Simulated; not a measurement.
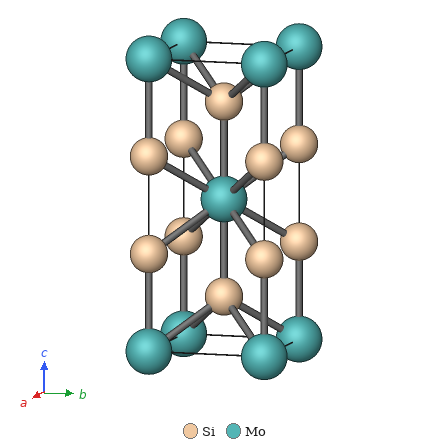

System: Si₂Mo, space group I4/mmm (No. 139). The picture shows the conventional cell.

Starting cell:
```
Si Mo
1.0
    -1.60000    1.60000    3.93050
     1.60000   -1.60000    3.93050
     1.60000    1.60000   -3.93050
Si Mo
2 1
Direct
  0.33300 0.33300 0.00000
  0.66700 0.66700 0.00000
  0.00000 0.00000 0.00000
```

One of the inputs:
```
crystal:
  lattice:
    - [-1.6053156537, 1.6053156537, 3.9435582355]
    - [1.6053156537, -1.6053156537, 3.9435582355]
    - [1.6053156537, 1.6053156537, -3.9435582355]
  atoms:
    - { symbol: Si, position: [0.333, 0.333, 0.0] }
    - { symbol: Si, position: [0.667, 0.667, 0.0] }
    - { symbol: Mo, position: [0.0, 0.0, 0.0] }
kpoints:
  mp_grid: { grid: [16, 16, 16] }
  band_path:
    path:
      - [0.0, 0.0, 0.0]
      - [0.0, 0.0, 0.5]
      - [0.25, 0.25, 0.25]
      - [0.0, 0.5, 0.0]
      - [0.0, 0.0, 0.0]
      - [0.5, 0.5, -0.5]
      - [0.2914270847, 0.7085729153, -0.2914270847]
      - [-0.2914270847, 0.2914270847, 0.2914270847]
      - [0.0, 0.0, 0.0]
    npoints: 5
scf:
  occupations: { method: fermi_dirac, width: 0.08 }
hamiltonian:
  xc: pbesol
  pseudopotentials: { kind: all_electron, lapw: { basis_error: 0.001 } }
output:
  forces: true
  stress: true
  eigenvalues: true
```

Run as:
```bash
dft run input.yaml --threads 1 --pin off --max-ram 4096MiB --backend cpu --events-out ev --progress --plain --runs-dir out
```

How it was computed, with an electronic-structure code: periodic Kohn-Sham DFT of a crystal at fixed atoms, scaled to the stated factor times the given cell; pressure positive in compression, energy less spherical unpolarised free atoms. Level: PBEsol.

method all-electron LAPW; relativity scalar; k mesh 16×16×16; occupations Fermi–Dirac; smearing width 0.08 eV; basis error target 1 (meV/atom); nucleus Gaussian.

V(given) is 13.42 Å³/atom.

Predict the energy less free atoms and pressure against V/V(given). The V/V(given) takes the values 0.94, 0.98, 1.01, 1.04.

The energy less free atoms is −8.3330 eV/atom at V/V(given) 0.94 and −8.3329 eV/atom at 1.04; the lowest computed point is at V/V(given) 0.98 (−8.3558 eV/atom). The pressure falls from 12.2 GPa at V/V(given) 0.94 to −10.2 GPa at 1.04, and changes sign near 0.99.

| V/V(given) | energy less free atoms (eV/atom) | pressure (GPa) |
| --- | --- | --- |
| 0.94 | −8.3330 | 12.2 |
| 0.98 | −8.3558 | 1.8 |
| 1.01 | −8.3519 | −4.7 |
| 1.04 | −8.3329 | −10.2 |

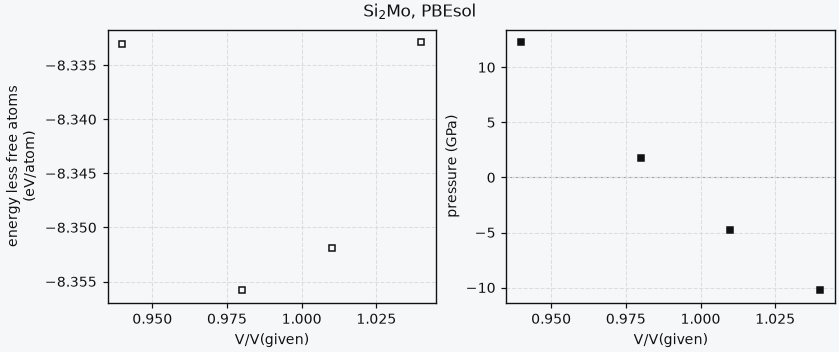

Limits of the calculation: the atomic fractions, and in a volume scan the shape, are frozen while scaling, which makes layered, chain and framework solids too stiff.

Cost: 4 timed runs behind this (inputs of 3 atoms) needed 97 s to 1.8 min of wall time each, on one thread of Arm Neoverse V2. The hosts were shared with other jobs. The program was a development build.
